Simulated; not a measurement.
## Cu: a failed or faulty run and its cure

System: Cu (C2/m, 6 atoms in the cell).
Method of the first run: DFT, PBE, plane waves, PAW.

The structure derives from a Materials Project entry. Text and figures count atoms from 1; the logs count them from 0 in places.

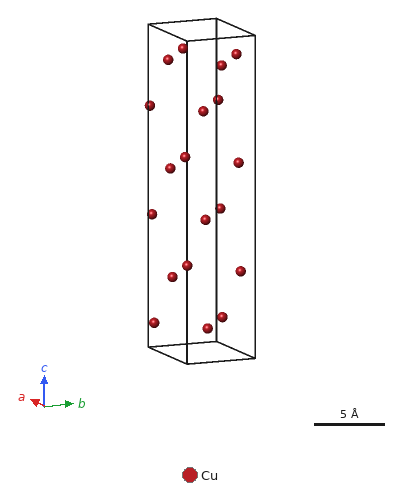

**Figure 1.** The structure (ball-and-stick view of the cell 2 times as large as that of the calculation, set on its symmetry axes, seen at an oblique angle).

### The input, the first run
```yaml
crystal:
  lattice:
    - [-2.78834801, -2.78834801, -2.60698427]
    - [-2.78834801, -2.78834801, 2.60698427]
    - [-17.65953741, 15.80063873, 0.0]
  atoms:
    - { symbol: Cu, position: [0.4861138889, 0.4861138889, 0.0833166667] }
    - { symbol: Cu, position: [-0.152775, -0.152775, 0.91665] }
    - { symbol: Cu, position: [0.4305583333, 0.4305583333, 0.41665] }
    - { symbol: Cu, position: [-0.0416638889, -0.0416638889, 0.2499833333] }
    - { symbol: Cu, position: [0.3750027778, 0.3750027778, 0.7499833333] }
    - { symbol: Cu, position: [-0.0972194444, -0.0972194444, 0.5833166667] }
basis:
  ecutwfc: 420
kpoints:
  mp_grid: { grid: [25, 25, 5] }
hamiltonian:
  xc: pbe
scf:
  occupations: { method: gaussian, width: 0.15 }
  max_iter: 75
output:
  forces: true
  eigenvalues: true
  stress: true
```

Launched with:
```bash
dft run input.yaml --threads 2 --pin off --max-ram 5120MiB --backend cpu --events-out ev --progress --plain --runs-dir out
```

Hardware: 2 threads of AMD EPYC (Zen 5), 32 GiB of memory available, shared host.

### Output (the first run)
```
Engine: dft, x86_64-unknown-linux-gnu
Pseudopotentials: kind: paw
Pseudopotential: Cu, paw, valence charge 19, recommended cutoff 420 eV (normal), Cu.paw
Functional definition: PBE
  parameter kappa = 0.804
  parameter beta = 0.06672455060314922
  exchange = pbe_x(kappa = kappa, mu = beta*pi^2/3)
  correlation = pbe_c(beta = beta)
name one with --spill-dir DIR, on a local disk that has 4.66 GiB free on top of a fifth of its size, which is kept free (a 1 TiB disk: 209.46 GiB free)
with nothing else changed it takes a maximum of at least 8.84 GiB, with nothing to spare, and 9.72 GiB leaves up to a tenth: --max-ram 9.72GiB where that set the maximum, else more of the term that did, and with no share typed, where 9.72 GiB is over 0.88 of the host's memory or its container's limit, a share of 0.88 or more that holds the maximum too (--max-ram-frac F), where one does; The budget is ten elevenths of this run's memory maximum, which was set by `override`, `--max-ram`. Only more of that lifts it, as far as the next of its terms, where there is one: `probe`, the memory found free on the host or within its container's limit (plus what this process already holds); `hard-limit-fraction`, `--max-ram-frac`'s share of the host's memory or its container's limit, at most the whole. Or run on fewer --threads (every phase holds memory for each worker), or reduce the deck (k-points, bands, cutoff, basis.xc_grid; a resume cannot: its deck is fixed); --dry-run prints the memory plan (there is none under scf.eigensolver.kind: dense, nor of a phonons: deck that is refused for the q-mesh of its integrals; under relax.cell it leaves out what runs after the relaxation; the manual's page Python interface lists what else it leaves out, under The engine at run.memory_plan())
```

### Diagnose this run and give a change of the input that cures it.

A setting was made wrong on purpose: a lattice typed in bohr (`crystal.lattice`). Numbers in bohr are read as ångström, so the cell is 1.89 times too large and the atoms hardly bond. The program refused the input: “memory limit exceeded: the `cold-start seed` phase needs 8.83 GiB against the run's memory maximum of 5.00 GiB; largest carriers: wavefunctions 8.01 GiB, plane-wave basis 0.45 GiB, unmodelled-tail allowance 0.30 GiB, ion tables 0.06 GiB, trial-orbital tables 0.01 GiB …”

A run of the same system that converges differs from this input as follows (lines with − go, lines with + come):
```diff
-    - [-2.78834801, -2.78834801, -2.60698427]
-    - [-2.78834801, -2.78834801, 2.60698427]
-    - [-17.65953741, 15.80063873, 0.0]
+    - [-1.4755302432, -1.4755302432, -1.3795566839]
+    - [-1.4755302432, -1.4755302432, 1.3795566839]
+    - [-9.3450248738, 8.361338045, 0.0]
-  max_iter: 75
+  write_density: true
+  write_potential: true
+  elf: true
+  volumetric_format: npy
```

### Output, shortened to warnings, some set-up lines, iterations and results (the second run)
```
Basis set: ecut = 420 eV, 1411 PW (Γ), exchange–correlation on 36×36×180 points (8 copies of the dense FFT grid, shifted against one another)
Symmetry: 4 space group operations
k-points: 819 of 3125
Initial density: superposition of atomic densities (neutral atoms: chi_scale 0, normalization atom), corrected by the library's trained network
[...]
SCF iter   1: F=—  HF=-39750.841823 eV  |F-HF|=—  |Δ(HF+E_count)|=         —  Δρ=1.06e-3  dr2=1.85e-3  ethr=1.77e-3  ⟨swp⟩=4.9  Hψ=173462  notcnv=0  defer=1473
SCF iter   2: F=—  HF=-39750.842345 eV  |F-HF|=—  |Δ(HF+E_count)|=   5.22e-4  Δρ=5.96e-4  dr2=9.06e-4  ethr=1.62e-6  ⟨swp⟩=2.1  Hψ=98892  notcnv=0  defer=1473
SCF iter   3: F=—  HF=-39750.842449 eV  |F-HF|=—  |Δ(HF+E_count)|=   1.04e-4  Δρ=3.93e-4  dr2=4.28e-4  ethr=7.95e-7  ⟨swp⟩=1.1  Hψ=52872  notcnv=0  defer=1473
SCF iter   4: F=—  HF=-39750.842421 eV  |F-HF|=—  |Δ(HF+E_count)|=   2.87e-5  Δρ=1.18e-4  dr2=6.56e-5  ethr=3.75e-7  ⟨swp⟩=1.0  Hψ=52680  notcnv=0  defer=1473
SCF iter   5: F=—  HF=-39750.842368 eV  |F-HF|=—  |Δ(HF+E_count)|=   5.29e-5  Δρ=5.78e-5  dr2=1.31e-5  ethr=5.76e-8  ⟨swp⟩=1.0  Hψ=52680  notcnv=0  defer=1473
SCF iter   6: F=—  HF=-39750.842368 eV  |F-HF|=—  |Δ(HF+E_count)|=   1.48e-7  Δρ=1.83e-5  dr2=4.37e-7  ethr=1.15e-8  ⟨swp⟩=1.0  Hψ=52682  notcnv=0  defer=1473
SCF iter   7: F=-39750.842367 eV  HF=-39750.842368 eV  |F-HF|=7.76e-8  |Δ(HF+E_count)|=   3.88e-8  Δρ=7.64e-6  dr2=8.66e-8  ethr=8.77e-11  ⟨swp⟩=11.1  Hψ=393204  notcnv=0
SCF 1 converged in 7 iterations: F = -39750.842367 eV  dr2 = 8.66e-8
SCF converged after 7 iterations
Free energy (F): -39750.842367 eV
Harris-Foulkes:  -39750.842368 eV  (|F-HF|=7.76e-8)
Internal energy: -39750.822023 eV  (E = F + TS)
E sigma→0 (E₀):  -39750.832195 eV
Entropy (-TS):   -0.020345 eV (-3.391 meV/atom)
Fermi energy:    16.402503 eV
--- Per-component energies (eV) ---
  E_band       = -2192.352230
  E_kinetic    = 1798.683112
  E_local      = -24500.613331  (includes V_loc(G=0)·N_el)
  E_nonlocal   = 2340.773943
  E_hartree    = 10787.664685
  E_xc         = -536.587593
  E_vxc        = -692.404038  (∫ρ·V_xc dr)
  E_paw        = -9978.948479  (= ΣΔE_a)
  E_vpaw       = -2714.147039  (= ΣTr[D̂ρ^β])
  E_aug_tail   = 0.001832  (compensation charges beyond the density's cutoff)
  E_ewald      = -19661.796193
  E_smearing   = -0.020345  (= −TS)
  E_closure    = -0.000000  (closes the sum)
  Σ components = -39750.842367   (vs F -39750.842367, Δ=0.00e0)
--- Forces (eV/Å), atoms counted from 1 ---
  atom   1  Cu     0.08761213     0.10424524     0.00000000
  atom   2  Cu    -0.08761213    -0.10424524     0.00000000
  atom   3  Cu     0.00127777    -0.00061999     0.00000000
  atom   4  Cu    -0.01304798    -0.00049355     0.00000000
  atom   5  Cu     0.01304798     0.00049355     0.00000000
  atom   6  Cu    -0.00127777     0.00061999     0.00000000
  max |Σ_I F_I| component: 1.39e-17 eV/Å
--- Stress (GPa, compression-positive) ---
        0.009644       0.487331      -0.000000
        0.487331       1.070466       0.000000
       -0.000000       0.000000      -0.728802
  P = ⅓ Tr σ = 0.1171 GPa (1.171 kbar)
```

### The two runs side by side

| quantity | the first run | the second run |
| --- | --- | --- |
| outcome | refused | converged |
| free energy per atom (eV) | – | −6625.1404 |
| gap on the mesh (eV) | – | 0.00 |
| pressure (GPa) | – | 0.12 |
| volume per atom (Å³) | – | 12.01 |
| largest force (eV/Å) | – | 0.136 |
| SCF iterations | – | 7 |
| irreducible k-points | – | 819 |
| plane waves at Γ | – | 1411 |
